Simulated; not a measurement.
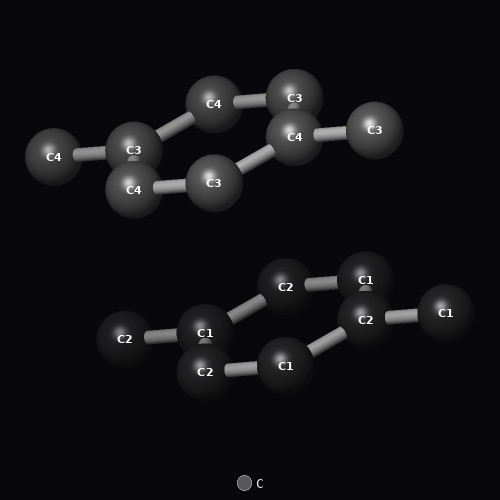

The system is a bilayer of two C sheets (4 atoms in the cell); the picture shows the structure at the first grid point; the lower layer is drawn fainter. The upper layer of a bilayer is slid over the lower one; relaxed at each slide: nothing; the origin of the map has C3 above C1; the distance between the facing planes is held at 3.06 Å. Places are given modulo a cell vector. The map is drawn in real space over the plane of the slide. Grid: 6 × 6 points; 7 points were computed and 29 follow by symmetry. Energies are in mJ/m², from the lowest grid point. At a held distance the lowest stacking need not be the one that binds best once the distance relaxes. Theory: DFT PBE+D3(BJ), scalar-relativistic, plane waves, PAW. Settings: cutoff 420 eV, k-mesh 15×15×1, gaussian smearing 0.1 eV, no spin polarisation.

Its coordinates:

```xyz
4
Lattice="2.4657 0.0000 0.0000 -1.2328 2.1353 0.0000 0.0000 0.0000 17.5001" Properties=species:S:1:pos:R:3 pbc="T T T"
C     1.2328    0.7118    4.5000
C     0.0000    1.4235    4.5000
C     1.2328    0.7118    7.5600
C     0.0000    1.4235    7.5600
```

Range: slide of the upper layer along the first cell vector from 0.000 to 0.833; slide of the upper layer along the second cell vector from 0.000 to 0.833.

Question: What landscape does the calculation give?

Answer: The lowest grid point is at (2/6, 4/6) of the cell vectors; the map holds 2 wells of about this depth. It is the only kind of minimum in the scanned range. The highest grid point, (0/6, 0/6) of the cell vectors, lies 197 mJ/m² above the lowest. On the interpolated surface the easiest way out of the lowest well to a well of about the same depth near (4/6, 2/6) of the cell vectors passes a barrier of about 19 mJ/m². Facing atoms of the upper layer at the lowest point: C above a hollow, C above C; at the highest: C above C.

```
second ↓, first →  0/6  1/6  2/6  3/6  4/6  5/6
              5/6  147   78   17   17   78  147
              4/6   58   17    0   17   58   78
              3/6   19   17   17   19   17   17
              2/6   58   78   58   17    0   17
              1/6  147  147   78   17   17   78
              0/6  197  147   58   19   58  147
```

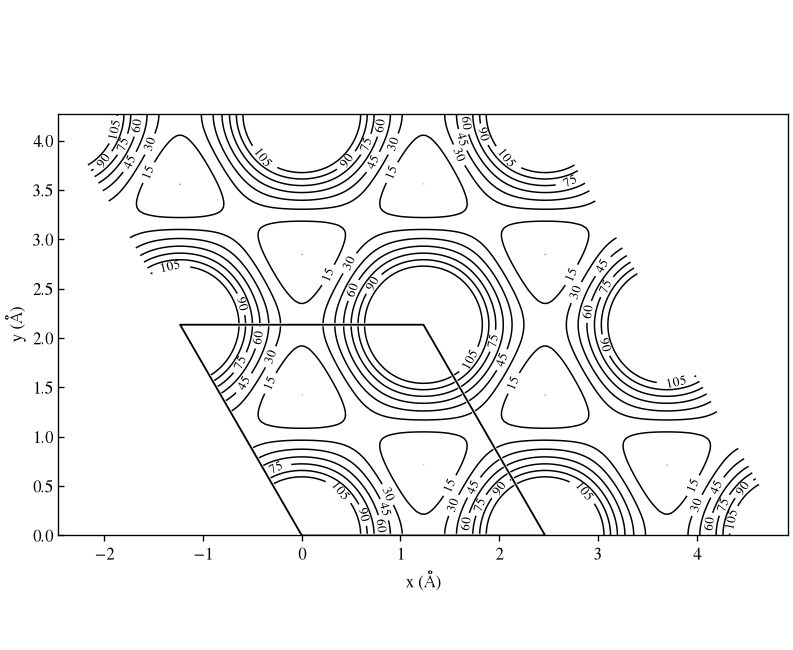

In the figure: contour lines labelled in mJ/m² (none above 105), the outline of one cell of the 2 × 2 shown. Between grid points the surface is interpolated.

Each point was launched as `dft run input.yaml --threads 1 --pin off --max-ram 3072MiB --backend cpu --events-out ev --progress --plain --runs-dir out`. Time for the 7 points that were run: 44 s on 1 thread of Intel(R) Xeon(R) Platinum 8375C CPU @ 2.90GHz (Ice Lake), with other jobs on the host.

PAW datasets: the set soft_1.
